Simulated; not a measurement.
**Two runs on HfN**

System: HfN (2 atoms in the cell).
Method of run A: DFT, r2SCAN, plane waves, PAW, no spin polarisation.

The structure derives from an entry of the Crystallography Open Database. Text and figures count atoms from 1; the logs count them from 0 in places.

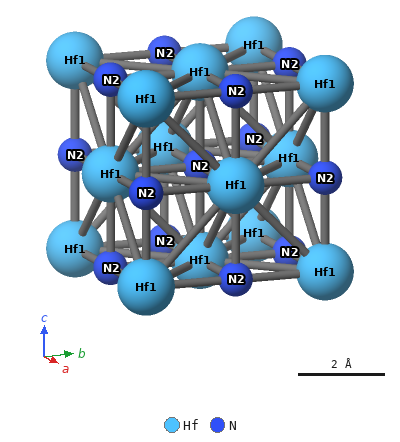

**Figure 1.** The starting structure (ball-and-stick view of the cell 4 times as large as that of the calculation, set on its symmetry axes, seen slightly off an axis; atoms are numbered from 1 in the order of the input). An atom can appear more than once, as a periodic image. Near neighbours in the periodic cell (some may lie outside the picture): Hf has 12 Hf at 3.19 Å and 6 N at 2.26 Å; N has 6 Hf at 2.26 Å.

### Input file, run A
```yaml
crystal:
  lattice:
    - [0.0, 2.256, 2.256]
    - [2.256, 0.0, 2.256]
    - [2.256, 2.256, 0.0]
  atoms:
    - { symbol: Hf, position: [0.0, 0.0, 0.0] }
    - { symbol: "N", position: [0.5, 0.5, 0.5] }
kpoints:
  mp_grid: { grid: [18, 18, 18] }
scf:
  occupations: { method: fermi_dirac, width: 0.08 }
  initial_density: { chi_scale: 0.3 }
hamiltonian:
  xc: r2scan
  pseudopotentials: { kind: paw }
relax:
  f_tol: 0.002
  max_steps: 80
  cell: {}
output:
  forces: true
  stress: true
basis:
  ecutrho_ratio: 9
```

Command:
```bash
dft run input.yaml --threads 1 --pin off --max-ram 2560MiB --backend cpu --events-out ev --progress --plain --runs-dir out
```

Hardware: 1 thread of Arm Neoverse V2, 24 GiB of memory available, shared host.

### Output, shortened to warnings, some set-up lines, iterations and results (run A)
```
Basis set: ecut = 500 eV, 561 PW (Γ), exchange–correlation on 144×144×144 points (64 copies of the dense FFT grid, shifted against one another)
Symmetry: 48 space group operations
k-points: 195 of 5832
Initial density: superposition of atomic densities (chi_scale 0.3, normalization cell, long waves kept (reshape's long-wave potential 0.00 eV rms))
[...]
SCF iter   1: F=—  HF=-16126.892350 eV  |F-HF|=—  |Δ(HF+E_count)|=         —  Δρ=2.92e-1  dr2=2.25e1  dr2_τ=6.75e-1  ethr=3.10e-3  ⟨swp⟩=4.4  Hψ=15408  notcnv=0
SCF iter   2: F=—  HF=-16121.737987 eV  |F-HF|=—  |Δ(HF+E_count)|=    5.15e0  Δρ=6.51e-2  dr2=8.60e-1  dr2_τ=5.41e-1  ethr=3.10e-3  ⟨swp⟩=3.1  Hψ=9574  notcnv=0  defer=3
SCF iter   3: F=—  HF=-16121.653909 eV  |F-HF|=—  |Δ(HF+E_count)|=   8.41e-2  Δρ=3.19e-2  dr2=2.16e-1  dr2_τ=3.64e-3  ethr=2.78e-3  ⟨swp⟩=2.1  Hψ=7610  notcnv=0  defer=3
SCF iter   4: F=—  HF=-16121.629219 eV  |F-HF|=—  |Δ(HF+E_count)|=   2.47e-2  Δρ=1.76e-2  dr2=4.83e-2  dr2_τ=4.16e-3  ethr=6.97e-4  ⟨swp⟩=2.5  Hψ=8327  notcnv=0  defer=8
SCF iter   5: F=—  HF=-16121.635954 eV  |F-HF|=—  |Δ(HF+E_count)|=   6.73e-3  Δρ=3.71e-3  dr2=2.07e-3  dr2_τ=3.53e-4  ethr=1.56e-4  ⟨swp⟩=2.0  Hψ=7980  notcnv=0  defer=8
[... 27 lines ...]
SCF iter   5: F=—  HF=-16121.638921 eV  |F-HF|=—  |Δ(HF+E_count)|=  3.18e-10  Δρ=1.09e-6  dr2=1.86e-10  dr2_τ=1.01e-11  ethr=1.46e-12  ⟨swp⟩=2.0  Hψ=6874  notcnv=0
SCF iter   6: F=—  HF=-16121.638921 eV  |F-HF|=—  |Δ(HF+E_count)|=  4.69e-10  Δρ=3.67e-7  dr2=3.12e-11  dr2_τ=1.74e-12  ethr=1.00e-12  ⟨swp⟩=2.0  Hψ=6971  notcnv=0
SCF iter   7: F=-16121.638921 eV  HF=-16121.638921 eV  |F-HF|=3.64e-12  |Δ(HF+E_count)|=  5.46e-11  Δρ=7.39e-8  dr2=9.93e-13  dr2_τ=5.49e-14  ethr=1.00e-12  ⟨swp⟩=5.3  …
SCF 4 converged in 7 iterations: F = -16121.638921 eV  dr2 = 9.93e-13
relax step   4: F+E_penalty+E_count = -16121.63892116 eV  Δ(F+E_penalty+E_count) = -6.045e-5 eV  max|allowed force component| = 2.301e-30 eV/Å  Δτ_max = 0.0000 Å  P = -0.019 …
basis re-selected at this cell: Δ(F+E_penalty+E_count) = -6.045e-5 eV, ΔP = -0.003 GPa vs the last step (what re-selecting the basis moved, of the pressure what is left beyond the Pulay correction that the steps carried, after the strain that the cell walked since its last selection, with what the …
SCF converged after 7 iterations
Free energy (F): -16121.638921 eV
Harris-Foulkes:  -16121.638921 eV  (|F-HF|=3.64e-12)
Internal energy: -16121.625955 eV  (E = F + TS)
E sigma→0 (E₀):  -16121.632438 eV
Entropy (-TS):   -0.012966 eV (-6.483 meV/atom)
Fermi energy:    23.910569 eV
--- Per-component energies (eV) ---
  E_band       = 159.104592
  E_kinetic    = 557.970555
  E_local      = -4737.552179  (includes V_loc(G=0)·N_el)
  E_nonlocal   = -1203.308575
  E_hartree    = 2250.297024
  E_xc         = -344.755121
  E_vxc        = -380.114688  (∫ρ·V_xc dr)
  E_paw        = -7080.818770  (= ΣΔE_a)
  E_vpaw       = 1402.314846  (= ΣTr[D̂ρ^β])
  E_aug_tail   = -0.000000  (compensation charges beyond the density's cutoff)
  E_vtau       = 19.200635  (kinetic-family band-sum trace: ∫τ·v_τ [+ j·A + Jᵃ·Aᵃ] dr)
  E_ewald      = -5563.750847
  E_core_change = 0.291957  (= ΣΔE_core)
  E_smearing   = -0.012966  (= −TS)
  E_closure    = -0.000000  (closes the sum)
  Σ components = -16121.638921   (vs F -16121.638921, Δ=0.00e0)
--- Forces (eV/Å), atoms counted from 1 ---
  atom   1  Hf    -0.00000000     0.00000000    -0.00000000
  atom   2  N      0.00000000    -0.00000000    -0.00000000
  max |Σ_I F_I| component: 3.19e-30 eV/Å
--- Stress (GPa, compression-positive) ---
       -0.018959      -0.000000      -0.000000
       -0.000000      -0.018959      -0.000000
       -0.000000      -0.000000      -0.018959
  P = ⅓ Tr σ = -0.0190 GPa (-0.190 kbar)
--- Relaxed structure (3 steps of the walk, 3 accepted, 1 SCFs on fresh bases) ---
  F+E_penalty+E_count = -16121.63892116 eV   max|allowed force component| = 2.301e-30 eV/Å   (the final SCF, on the basis selected at the relaxed cell)
  cell:  # Å, volume = 23.1744 Å³
    - [-7.388289447698605e-34, 2.2628687530654994, 2.2628687530654994]
    - [2.2628687530654994, 8.152595252632943e-34, 2.2628687530654994]
    - [2.2628687530654994, 2.2628687530654994, -4.8406034312508105e-34]
  atoms:
[...]
```

For run B the input was changed thus:
```diff
-  initial_density: { chi_scale: 0.3 }
-basis:
-  ecutrho_ratio: 9
+  write_density: true
+  write_potential: true
+  elf: true
+  volumetric_format: npy
```

What does this change do to the results?

The free energy of run B is 0.01 meV per atom lower, which comes mainly from the change of cutoff or grids; a solver setting shouldn't move a converged energy. The SCF takes 28 iterations over all geometry steps against 29. The two runs start from different initial densities, which also moves the count.

### Output, shortened to warnings, some set-up lines, iterations and results (run B)
```
Basis set: ecut = 500 eV, 561 PW (Γ), exchange–correlation on 96×96×96 points (64 copies of the dense FFT grid, shifted against one another)
Symmetry: 48 space group operations
k-points: 195 of 5832
Initial density: superposition of atomic densities (neutral atoms: chi_scale 0, normalization atom), corrected by the library's trained network
[...]
SCF iter   1: F=—  HF=-16121.582780 eV  |F-HF|=—  |Δ(HF+E_count)|=         —  Δρ=1.15e-2  dr2=2.63e-2  dr2_τ=1.41e-1  ethr=1.77e-3  ⟨swp⟩=4.5  Hψ=15434  notcnv=0
SCF iter   2: F=—  HF=-16121.638881 eV  |F-HF|=—  |Δ(HF+E_count)|=   5.61e-2  Δρ=7.58e-3  dr2=1.48e-2  dr2_τ=8.24e-4  ethr=8.49e-5  ⟨swp⟩=2.0  Hψ=9352  notcnv=0  defer=8
SCF iter   3: F=—  HF=-16121.637013 eV  |F-HF|=—  |Δ(HF+E_count)|=   1.87e-3  Δρ=4.82e-3  dr2=4.24e-3  dr2_τ=3.23e-4  ethr=4.78e-5  ⟨swp⟩=2.6  Hψ=6249  notcnv=0  defer=8
SCF iter   4: F=—  HF=-16121.637160 eV  |F-HF|=—  |Δ(HF+E_count)|=   1.47e-4  Δρ=1.81e-3  dr2=7.08e-4  dr2_τ=3.25e-5  ethr=1.37e-5  ⟨swp⟩=1.5  Hψ=5273  notcnv=0  defer=7
SCF iter   5: F=—  HF=-16121.637227 eV  |F-HF|=—  |Δ(HF+E_count)|=   6.72e-5  Δρ=3.63e-4  dr2=2.61e-5  dr2_τ=8.90e-7  ethr=2.28e-6  ⟨swp⟩=2.0  Hψ=6029  notcnv=0  defer=7
[... 26 lines ...]
SCF iter   4: F=—  HF=-16121.638933 eV  |F-HF|=—  |Δ(HF+E_count)|=   1.16e-9  Δρ=1.07e-6  dr2=2.04e-10  dr2_τ=3.02e-11  ethr=3.59e-12  ⟨swp⟩=2.0  Hψ=6686  notcnv=0
SCF iter   5: F=—  HF=-16121.638933 eV  |F-HF|=—  |Δ(HF+E_count)|=  2.00e-11  Δρ=8.68e-7  dr2=6.89e-11  dr2_τ=2.89e-11  ethr=1.00e-12  ⟨swp⟩=2.0  Hψ=6091  notcnv=0
SCF iter   6: F=-16121.638933 eV  HF=-16121.638933 eV  |F-HF|=1.09e-11  |Δ(HF+E_count)|=  5.15e-10  Δρ=1.79e-7  dr2=5.11e-12  dr2_τ=5.62e-13  ethr=1.00e-12  ⟨swp⟩=4.9  …
SCF 4 converged in 6 iterations: F = -16121.638933 eV  dr2 = 5.11e-12
relax step   4: F+E_penalty+E_count = -16121.63893300 eV  Δ(F+E_penalty+E_count) = -6.044e-5 eV  max|allowed force component| = 1.288e-29 eV/Å  Δτ_max = 0.0000 Å  P = -0.021 …
basis re-selected at this cell: Δ(F+E_penalty+E_count) = -6.044e-5 eV, ΔP = -0.001 GPa vs the last step (what re-selecting the basis moved, of the pressure what is left beyond the Pulay correction that the steps carried, after the strain that the cell walked since its last selection, with what the …
SCF converged after 6 iterations
Free energy (F): -16121.638933 eV
Harris-Foulkes:  -16121.638933 eV  (|F-HF|=1.09e-11)
Internal energy: -16121.625967 eV  (E = F + TS)
E sigma→0 (E₀):  -16121.632450 eV
Entropy (-TS):   -0.012966 eV (-6.483 meV/atom)
Fermi energy:    23.910391 eV
--- Per-component energies (eV) ---
  E_band       = 159.098735
  E_kinetic    = 557.969930
  E_local      = -4737.572926  (includes V_loc(G=0)·N_el)
  E_nonlocal   = -1203.308803
  E_hartree    = 2250.304569
  E_xc         = -344.754926
  E_vxc        = -380.114300  (∫ρ·V_xc dr)
  E_paw        = -7080.818560  (= ΣΔE_a)
  E_vpaw       = 1402.315136  (= ΣTr[D̂ρ^β])
  E_aug_tail   = 0.000016  (compensation charges beyond the density's cutoff)
  E_vtau       = 19.200609  (kinetic-family band-sum trace: ∫τ·v_τ [+ j·A + Jᵃ·Aᵃ] dr)
  E_ewald      = -5563.737225
  E_core_change = 0.291957  (= ΣΔE_core)
  E_smearing   = -0.012966  (= −TS)
  E_closure    = 0.000000  (closes the sum)
  Σ components = -16121.638933   (vs F -16121.638933, Δ=0.00e0)
--- Forces (eV/Å), atoms counted from 1 ---
  atom   1  Hf     0.00000000     0.00000000     0.00000000
  atom   2  N     -0.00000000     0.00000000     0.00000000
  max |Σ_I F_I| component: 1.63e-29 eV/Å
--- Stress (GPa, compression-positive) ---
       -0.021015       0.000000      -0.000000
        0.000000      -0.021015       0.000000
       -0.000000       0.000000      -0.021015
  P = ⅓ Tr σ = -0.0210 GPa (-0.210 kbar)
--- Relaxed structure (3 steps of the walk, 3 accepted, 1 SCFs on fresh bases) ---
  F+E_penalty+E_count = -16121.63893300 eV   max|allowed force component| = 1.288e-29 eV/Å   (the final SCF, on the basis selected at the relaxed cell)
  cell:  # Å, volume = 23.1745 Å³
    - [3.0572232197373556e-34, 2.2628742934752877, 2.2628742934752877]
    - [2.2628742934752877, 1.1209818472370299e-33, 2.2628742934752877]
    - [2.2628742934752877, 2.2628742934752877, -2.0381488131582358e-34]
  atoms:
[...]
```

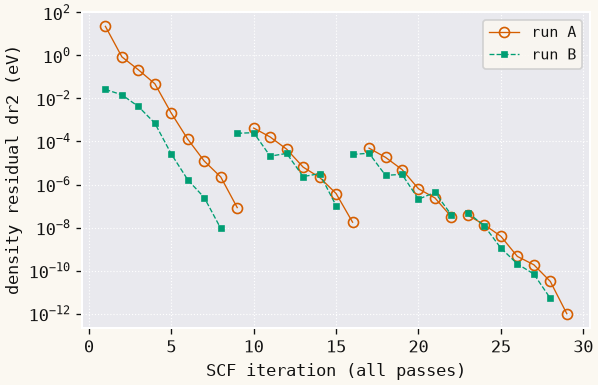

**Figure 2.** Convergence of the two runs: density residual dr2 against the SCF iteration. A break in a curve parts two SCF passes. Run A takes 29 iterations in all, and run B takes 28.

### The two runs side by side

```tsv
quantity	run A	run B
outcome	converged	converged
free energy per atom (eV)	−8060.8195	−8060.8195
energy per atom, smearing taken to zero (eV)	−8060.8162	−8060.8162
pressure (GPa)	−0.02	−0.02
largest force (eV/Å)	0.000	0.000
SCF iterations	29	28
irreducible k-points	195	195
wall time (shared host)	37 s	35 s
```

For both runs: Spin–orbit coupling is left out, which matters for Hf. The cell holds an odd number of electrons but the run has no spin polarisation.
